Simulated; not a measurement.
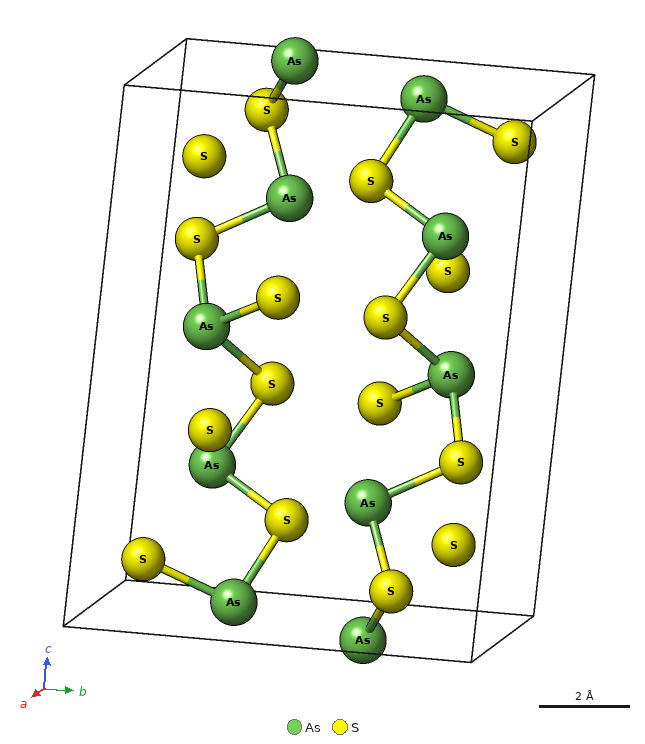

A ball-and-stick picture of a crystal structure, seen slightly off an axis. One conventional unit cell is outlined, and atoms on its boundary appear in each equivalent place.

Cell constants: a = 4.277 Å, b = 9.634 Å, c = 12.194 Å, α = 90.00°, β = 110.04°, γ = 90.00°.

The composition is As$_{2}$S$_{3}$.

Identify the space group.

Answer. P2_1/c (No. 14), with As on 4e, As on 4e, S on 4e, S on 4e and S on 4e.

Describe the environment of the As atoms.

Answer. Each As has three S in a trigonal pyramidal arrangement at about 2.3 Å.

What is the topology of the bonding, in broad terms?

Answer. The bonds build As2S3 layers parallel to (010).

The model was built from a structure listed in the Materials Project. Earlier steps of the study may have refined or changed the cell and positions. A calculation with the program used it as input.

Time and hardware: the PBE band structure behind this (20 atoms in its input) needed 21 s on one NVIDIA H100 GPU, with 2 threads of AMD EPYC 7R13 (Zen 3). The host was shared, so the time is rough. The program was a development build.
